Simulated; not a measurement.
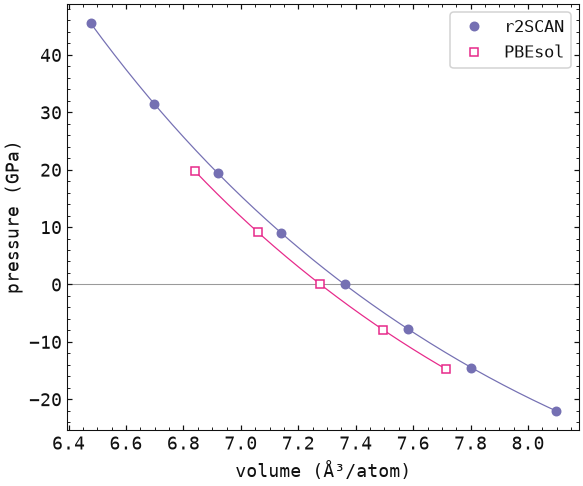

Method: third-order Birch-Murnaghan fit to density functional energies at scaled volumes of the given relaxed cell, shape and atoms relaxed at each volume; energies count from the fitted minimum; plane waves with PAW datasets, Γ-centred k mesh. All runs: no spin polarisation.

```csv
setting,value
k mesh,14×14×14
occupations,Gaussian
smearing width,0.1 eV
```

Caption: Pressure against volume, with one curve for each functional, for CrB₄ (space group Immm).

Settings that differ: r2SCAN: wave cutoff 500 eV; PBEsol: wave cutoff 420 eV.

The fitted equilibrium volumes, smallest first, are PBEsol 7.276, r2SCAN 7.360 Å³/atom. The fitted bulk moduli, smallest first, are r2SCAN 278, PBEsol 283 GPa. For r2SCAN, the pressure falls from 45.51 GPa at volume 6.477 Å³/atom to −22.03 GPa at 8.097 Å³/atom, and changes sign near 7.36 Å³/atom. For PBEsol, the pressure falls from 19.74 GPa at volume 6.840 Å³/atom to −14.72 GPa at 7.713 Å³/atom, and changes sign near 7.28 Å³/atom.

Limits of the calculation: no spin polarisation, a magnetic state may lie lower.

Wall-clock times with 5 atoms in the input, where recorded: PBEsol fixed-volume relaxation (4 runs), 80 to 99 s each; PBEsol cell relaxation, 2.2 min; r2SCAN fixed-volume relaxation (7 runs), 3.2 to 3.8 min each; r2SCAN cell relaxation, 4 min. They ran on one thread of Arm Neoverse V1. This isn't a like-for-like benchmark. The hosts were shared, and the program was a development build.
